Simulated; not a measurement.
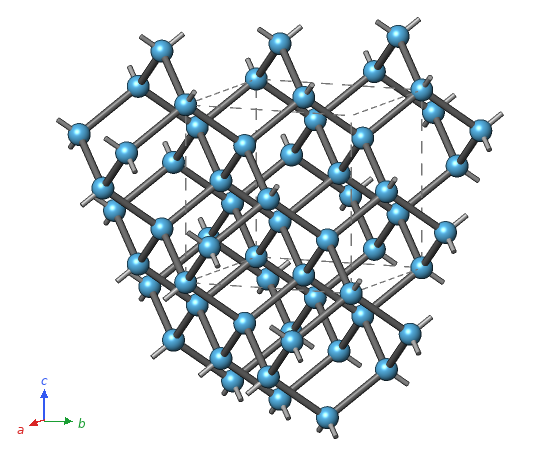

A cut-out of a periodic net derived from a crystal structure. Nodes are coloured by topological kind. Edges to nodes outside the piece are drawn as stubs.

> Classify the net: periodicity, connectivity, name.

A uninodal 4-connected, three-periodic net. It is the dia net, known from diamond, zinc blende and cristobalite.

> Give point symbol and coordination sequence.

6^6, sequence 4, 12, 24, 42.

Where the net comes from. The compound is ZnO (space group F-43m, No. 216), taken as a calculation's input that goes back to an entry of the Crystallography Open Database (an earlier step may have relaxed or displaced it). Bonds are taken as O–Zn below 2.3 Å. The graph is simplified in the usual way: terminal and isolated atoms are pruned, two-connected atoms become edges. Zn and O are 4-connected nodes.

Run time: the LDA single point behind this (2 atoms in its input) took 1.1 s (wall time) on one thread (processor not recorded). The program was a development build.
